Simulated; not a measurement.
**Geometry relaxation of Zn8O8F (charge −1) (part 2 of 2)**

Continued. System: Zn8O8F (defect cell, 17 atoms in the cell, total charge −1). Method: DFT r2SCAN-D3(BJ), scalar-relativistic, plane waves, PAW, PAW set soft_1, no spin polarisation; cutoff 500 eV, 2×3×3 k-mesh, Gaussian smearing of 0.02 eV. The structure derives from a Materials Project entry. It belongs to a series of runs on one base structure; here: end point B relaxed.

Geometry of the input (Å; fractional positions):
```
-3.2374  -5.6073  0.0000
4.8560  -2.8036  0.0000
0.0000  0.0000  5.2221
Zn 0.5000  0.6667  0.5006
Zn 0.5000  0.3333  0.0006
O  0.5000  0.6667  0.8797
O  0.5000  0.3333  0.3797
Zn 0.2500  0.1667  0.5006
Zn 0.2500  0.8333  0.0006
O  0.2500  0.1667  0.8797
O  0.2500  0.8333  0.3797
Zn 0.0000  0.6667  0.5006
Zn 0.0000  0.3333  0.0006
O  0.0000  0.6667  0.8797
O  0.0000  0.3333  0.3797
Zn 0.7500  0.1667  0.5006
Zn 0.7500  0.8333  0.0006
O  0.7500  0.1667  0.8797
O  0.7500  0.8333  0.3797
F  0.2565  0.5061  0.1877
```

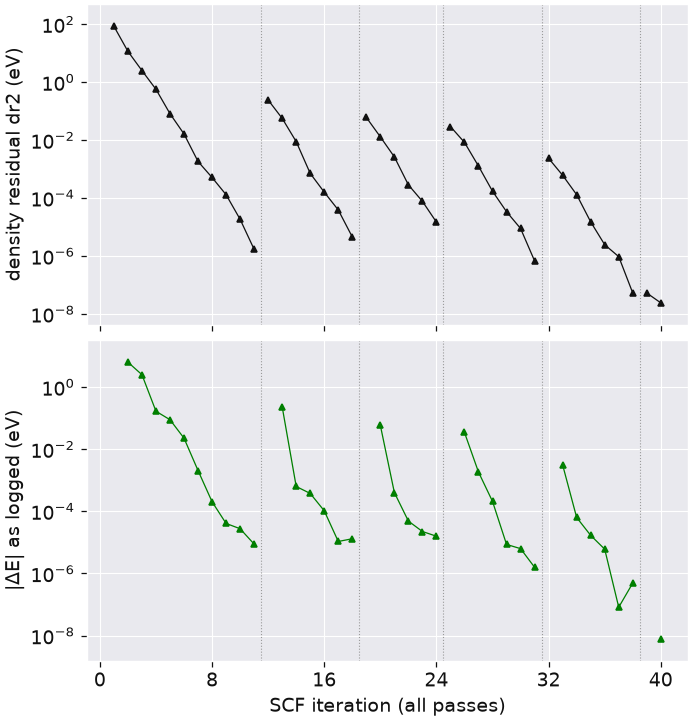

*Convergence of the self-consistent field: density residual dr2 and size of the energy change against the SCF iteration. Dotted lines part the SCF passes that the log prints in full.*

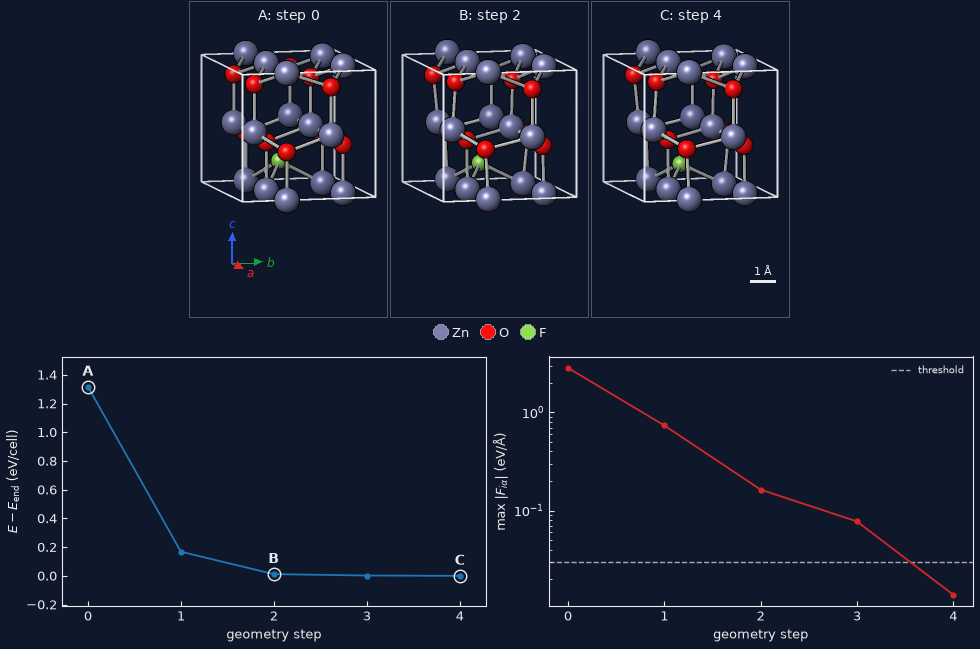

*Frames of the relaxation (ball-and-stick view of the cell of the calculation, seen slightly off an axis) above the curves, on which the letters mark them (the first geometry is step 0 here and step 1 in the log).*

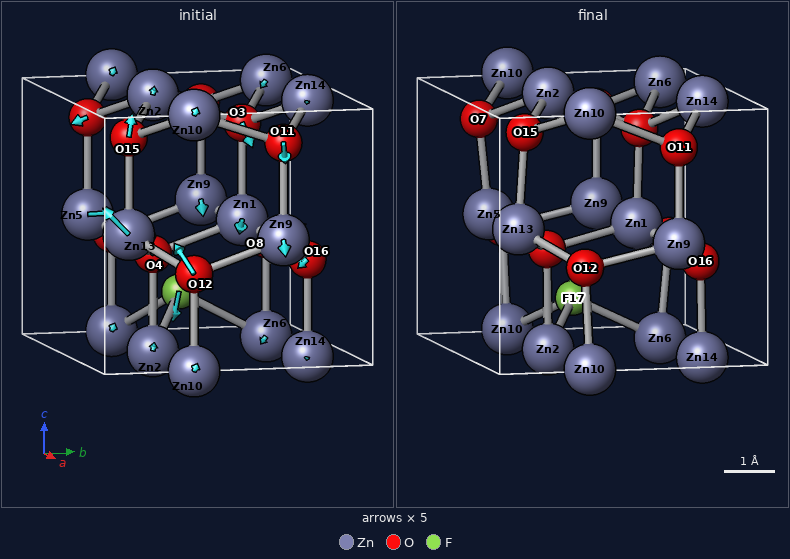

*Before (left) and after (right) the relaxation, at one scale (ball-and-stick view of the cell of the calculation, seen slightly off an axis). The teal arrows give the displacements, magnified 5 times.*

The energy falls by 1.317 eV per cell of the calculation in 4 geometry steps. Largest force component: 2.8 eV/Å at the start, 0.014 eV/Å at the end. The largest moves, 0.18 Å, are those of O4 and O8. By element the largest moves are O 0.18 Å, Zn 0.16 Å, F 0.14 Å. The cell doesn't change. Among the contacts that change: Zn10–F17 2.156 → 2.028 Å, Zn6–O8 1.980 → 2.081 Å, Zn10–O12 1.980 → 2.065 Å, O12–Zn13 1.973 → 1.904 Å. Among the angles that change: O4–Zn5–O12 110.3° → 124.6°, O4–Zn1–O8 110.3° → 123.4°, Zn1–O4–Zn13 110.3° → 119.9°. (Atoms are counted from 1 in the order of the input.)

```
SCF converged after 2 iterations
Free energy (F): -31960.797014 eV
Harris-Foulkes:  -31960.797014 eV  (|F-HF|=1.42e-9)
Internal energy: -31960.797014 eV  (E = F + TS)
E sigma→0 (E₀):  -31960.797014 eV
Fermi energy:    8.103617 eV
--- Per-component energies (eV) ---
  E_band       = 232.675222
  E_kinetic    = 2741.648840
  E_local      = -18142.823898  (includes V_loc(G=0)·N_el)
  E_nonlocal   = 7170.005270
  E_hartree    = 6850.397759
  E_xc         = -1208.881399
  E_vxc        = -1346.589410  (∫ρ·V_xc dr)
  E_paw        = -16883.882188  (= ΣΔE_a)
  E_vpaw       = -3970.560374  (= ΣTr[D̂ρ^β])
  E_aug_tail   = 0.002927  (compensation charges beyond the density's cutoff)
  E_vtau       = 80.197758  (kinetic-family band-sum trace: ∫τ·v_τ [+ j·A + Jᵃ·Aᵃ] dr)
  E_ewald      = -12483.729360
  E_disp       = -1.787109  (pairwise vdW)
  E_core_change = -1.747856  (= ΣΔE_core)
  E_smearing   = -0.000000  (= −TS)
  E_closure    = 0.000000  (closes the sum)
  E_deformation_potential = -14.556330  (in the stress; not in F)
  Σ components = -31960.797014   (vs F -31960.797014, Δ=0.00e0)
--- Forces (eV/Å), atoms counted from 1 ---
  atom   1  Zn    -0.00893960     0.00112466    -0.00262118
  atom   2  Zn     0.00128093     0.00116517     0.00588601
  atom   3  O      0.00547398     0.00714778     0.00181377
  atom   4  O      0.00262541     0.00226610     0.00187411
  atom   5  Zn     0.00685233    -0.00344828    -0.00222626
  atom   6  Zn    -0.01388008     0.00754939     0.01119312
  atom   7  O      0.01108895    -0.00645951    -0.00343251
  atom   8  O      0.00090518    -0.00094850     0.00208331
  atom   9  Zn    -0.00576320     0.00663325    -0.00294537
  atom  10  Zn    -0.00065061    -0.00151521     0.00499786
  atom  11  O     -0.00342254    -0.00828923     0.00199383
  atom  12  O     -0.00049677    -0.00371207     0.00254602
  atom  13  Zn     0.00057596     0.00006826    -0.00129325
  atom  14  Zn     0.00335649    -0.00241377     0.00083817
  atom  15  O     -0.00623768     0.00389774    -0.00835540
  atom  16  O      0.00266336    -0.00143570    -0.00128981
  atom  17  F      0.00457500    -0.00162542    -0.01120797
  max |Σ_I F_I| component: 1.46e-4 eV/Å
--- Relaxed structure (5 steps of the walk, 5 accepted, 0 SCFs on fresh bases) ---
  F+E_penalty+E_count = -31960.79701414 eV   max|allowed force component| = 1.387e-2 eV/Å
  atoms:
    - { symbol: Zn, position: [0.4935834842666007, 0.6663500477653934, 0.4875190949466294] }
    - { symbol: Zn, position: [0.4979865232724421, 0.33526276159665713, 0.007527364467131426] }
    - { symbol: O, position: [0.5110920263288996, 0.6714516147288088, 0.8607328438642126] }
    - { symbol: O, position: [0.5194653793329413, 0.3238416159885851, 0.4019827532135079] }
    - { symbol: Zn, position: [0.2504108590289091, 0.18963510451452542, 0.5013297995716469] }
    - { symbol: Zn, position: [0.25035407932867404, 0.8286250288830537, -0.006010732374286438] }
    - { symbol: O, position: [0.25039070238233907, 0.15301698477154793, 0.8742793653042216] }
    - { symbol: O, position: [0.25032695789952963, 0.8639446770082304, 0.3907160528982201] }
    - { symbol: Zn, position: [0.007092012303551415, 0.6663474699974763, 0.4875667000270219] }
    - { symbol: Zn, position: [0.0028177573418360635, 0.33526725840646787, 0.0075840066543165436] }
    - { symbol: O, position: [-0.01036130059121848, 0.6714324829894233, 0.8607830228036424] }
    - { symbol: O, position: [-0.018656672700772953, 0.323853434229019, 0.40196989018593227] }
    - { symbol: Zn, position: [0.7504107541794758, 0.14635269092414466, 0.5226451425226663] }
    - { symbol: Zn, position: [0.7503520380033795, 0.8324887941817597, -0.0030753139544316345] }
    - { symbol: O, position: [0.7504060242027423, 0.16951085434442334, 0.8996760988716721] }
    - { symbol: O, position: [0.7503517418381734, 0.8254093614874134, 0.3725227713259703] }
    - { symbol: F, position: [0.2504302335824968, 0.5032907881830704, 0.1624165796719274] }
```

### Trajectory as extended XYZ (Å, eV, eV/Å), 5 frames, from step=1 to step=5
```
17
Lattice="-3.2374 -5.6073 0.0000 4.8560 -2.8036 0.0000 0.0000 0.0000 5.2221" Properties=species:S:1:pos:R:3:forces:R:3 step=1 energy=-31959.48030
Zn    1.6187   -4.6727    2.6141    0.0158   0.4173  -0.0992
Zn    0.0000   -3.7382    0.0031    0.4181   0.2902   0.2051
O     1.6187   -4.6727    4.5939   -0.0583  -1.3821  -1.0276
O     0.0000   -3.7382    1.9829   -2.7577  -1.6012   1.8632
Zn    0.0000   -1.8691    2.6141   -0.0424  -0.0040  -0.1914
Zn    3.2374   -3.7382    0.0031   -0.1699   0.0809   0.0934
O     0.0000   -1.8691    4.5939   -0.8611   0.5525  -0.7286
O     3.2374   -3.7382    1.9829    2.8429  -1.5412   1.9366
Zn    3.2374   -1.8691    2.6141   -0.3435  -0.2421  -0.1203
Zn    1.6187   -0.9345    0.0031   -0.0551  -0.6245   0.2681
O     3.2374   -1.8691    4.5939    0.9984   0.6933  -0.8663
O     1.6187   -0.9345    1.9829    0.0836   2.6358   1.4962
Zn   -1.6187   -4.6727    2.6141    0.3600  -0.1579  -0.1948
Zn    1.6187   -6.5418    0.0031   -0.1462   0.1116  -0.1811
O    -1.6187   -4.6727    4.5939   -0.0896   0.0308   0.1847
O     1.6187   -6.5418    1.9829   -0.0594   0.0096  -0.1312
F     1.6273   -2.8569    0.9801   -0.1357   0.7310  -2.5071
17
Lattice="-3.2374 -5.6073 0.0000 4.8560 -2.8036 0.0000 0.0000 0.0000 5.2221" Properties=species:S:1:pos:R:3:forces:R:3 step=2 energy=-31960.62902
Zn    1.6310   -4.6409    2.5629   -0.0168   0.2209  -0.0204
Zn    0.0137   -3.7373    0.0258    0.1102   0.0933   0.0769
O     1.6155   -4.7061    4.5299   -0.0203  -0.6716  -0.4483
O    -0.0932   -3.8050    2.0391   -0.6751  -0.3770   0.7103
Zn    0.0821   -1.9200    2.6223    0.0694  -0.0598  -0.0996
Zn    3.2265   -3.7332   -0.0035    0.0461  -0.0404  -0.0498
O    -0.0203   -1.8560    4.5848   -0.5489   0.3314  -0.4116
O     3.3586   -3.8041    2.0160    0.6866  -0.3867   0.6550
Zn    3.2200   -1.8954    2.5714   -0.2001  -0.1048  -0.0334
Zn    1.6234   -0.9452    0.0275   -0.0345  -0.2469   0.1188
O     3.2594   -1.8509    4.5397    0.5420   0.3472  -0.4357
O     1.6319   -0.8348    2.0358   -0.0078   0.7369   0.6713
Zn   -1.6968   -4.6349    2.6896    0.1260  -0.0747  -0.0931
Zn    1.6091   -6.5369   -0.0092   -0.0966   0.0668  -0.0905
O    -1.6197   -4.6726    4.6573   -0.0270   0.0123   0.0444
O     1.5777   -6.5186    1.9647    0.0475  -0.0299  -0.1246
F     1.6326   -2.8374    0.9022   -0.0003   0.1831  -0.4701
17
Lattice="-3.2374 -5.6073 0.0000 4.8560 -2.8036 0.0000 0.0000 0.0000 5.2221" Properties=species:S:1:pos:R:3:forces:R:3 step=3 energy=-31960.78508
Zn    1.6366   -4.6294    2.5343   -0.0101   0.0190   0.0464
Zn    0.0231   -3.7303    0.0440   -0.1294  -0.0525  -0.0755
O     1.6089   -4.7388    4.4876    0.0093  -0.0231   0.0151
O    -0.1257   -3.8286    2.0837    0.0900   0.0753   0.1105
Zn    0.1163   -1.9406    2.6211    0.0593  -0.0406  -0.0193
Zn    3.2102   -3.7247   -0.0139    0.1633  -0.0981  -0.1467
O    -0.0547   -1.8369    4.5653   -0.0733   0.0359   0.0576
O     3.4035   -3.8301    2.0339   -0.0638   0.0318   0.0829
Zn    3.2125   -1.9054    2.5420   -0.0299  -0.0083   0.0366
Zn    1.6210   -0.9609    0.0480   -0.0222   0.0747  -0.0521
O     3.2835   -1.8300    4.4967    0.0352   0.0068  -0.0002
O     1.6348   -0.7923    2.0822   -0.0240  -0.1101   0.1048
Zn   -1.7258   -4.6172    2.7296   -0.0513   0.0205  -0.0093
Zn    1.6131   -6.5398   -0.0237   -0.0336   0.0177   0.0149
O    -1.6111   -4.6802    4.6912    0.0443  -0.0159   0.0348
O     1.5697   -6.5138    1.9439    0.0450  -0.0238  -0.0614
F     1.6357   -2.8303    0.8903   -0.0088   0.0911  -0.1391
17
Lattice="-3.2374 -5.6073 0.0000 4.8560 -2.8036 0.0000 0.0000 0.0000 5.2221" Properties=species:S:1:pos:R:3:forces:R:3 step=4 energy=-31960.79494
Zn    1.6318   -4.6367    2.5429    0.0616  -0.0070   0.0523
Zn    0.0131   -3.7303    0.0409    0.0439  -0.0265  -0.0192
O     1.6073   -4.7505    4.4945   -0.0196  -0.0126  -0.0012
O    -0.1052   -3.8145    2.1030   -0.0618  -0.0447  -0.0382
Zn    0.1079   -1.9344    2.6215   -0.0438   0.0247   0.0091
Zn    3.2132   -3.7270   -0.0304   -0.0096   0.0058  -0.0021
O    -0.0669   -1.8335    4.5687   -0.0314   0.0181  -0.0040
O     3.3795   -3.8225    2.0494    0.0196  -0.0122  -0.0457
Zn    3.2109   -1.9020    2.5433    0.0365  -0.0505   0.0519
Zn    1.6156   -0.9544    0.0412    0.0455  -0.0259  -0.0193
O     3.2965   -1.8245    4.4951    0.0015   0.0235  -0.0021
O     1.6298   -0.8100    2.1031    0.0072   0.0775  -0.0387
Zn   -1.7145   -4.6205    2.7252   -0.0160   0.0093   0.0102
Zn    1.6196   -6.5450   -0.0169   -0.0582   0.0331  -0.0226
O    -1.6040   -4.6843    4.6946    0.0227  -0.0127   0.0116
O     1.5823   -6.5232    1.9444    0.0010  -0.0009  -0.0013
F     1.6344   -2.8161    0.8359    0.0009   0.0007   0.0600
17
Lattice="-3.2374 -5.6073 0.0000 4.8560 -2.8036 0.0000 0.0000 0.0000 5.2221" Properties=species:S:1:pos:R:3:forces:R:3 step=5 energy=-31960.79701
Zn    1.6379   -4.6358    2.5459   -0.0090   0.0011  -0.0026
Zn    0.0159   -3.7323    0.0393    0.0013   0.0012   0.0059
O     1.6060   -4.7483    4.4948    0.0055   0.0072   0.0018
O    -0.1091   -3.8207    2.0992    0.0026   0.0023   0.0019
Zn    0.1102   -1.9358    2.6180    0.0069  -0.0035  -0.0022
Zn    3.2133   -3.7270   -0.0314   -0.0139   0.0075   0.0112
O    -0.0675   -1.8330    4.5655    0.0111  -0.0065  -0.0034
O     3.3849   -3.8258    2.0403    0.0009  -0.0010   0.0021
Zn    3.2128   -1.9080    2.5461   -0.0058   0.0066  -0.0030
Zn    1.6189   -0.9558    0.0396   -0.0007  -0.0015   0.0050
O     3.2940   -1.8243    4.4951   -0.0034  -0.0083   0.0020
O     1.6330   -0.8034    2.0991   -0.0005  -0.0037   0.0025
Zn   -1.7187   -4.6181    2.7293    0.0006   0.0001  -0.0013
Zn    1.6134   -6.5414   -0.0161    0.0034  -0.0024   0.0008
O    -1.6062   -4.6830    4.6982   -0.0062   0.0039  -0.0084
O     1.5791   -6.5216    1.9453    0.0027  -0.0014  -0.0013
F     1.6333   -2.8153    0.8481    0.0046  -0.0016  -0.0112
```

### Key numbers

| quantity | value |
| --- | --- |
| outcome | converged |
| electrons treated | 152 |
| free energy | −31960.7970 eV |
| Fermi energy | 8.104 eV |
| final volume | 189.59 Å³ |
| largest force (length of the vector) at the end | 0.019 eV/Å |
| hardware | 4 threads of Intel Xeon (Granite Rapids), 32 GiB of memory available, shared host |
| wall time | 38 s (CPU time 2.3 min) |
| peak memory | 1.1 GiB |

### Notes

Notes on the run: the dispersion correction has no parameters fitted for this combination and takes those fitted for r2SCAN with other terms. The cell is charged and computed with a neutralising background, so its energy and pressure depend on the cell and aren't those of a real crystal. The k-point mesh may be coarse for a cell of this size, so the results may not be converged.
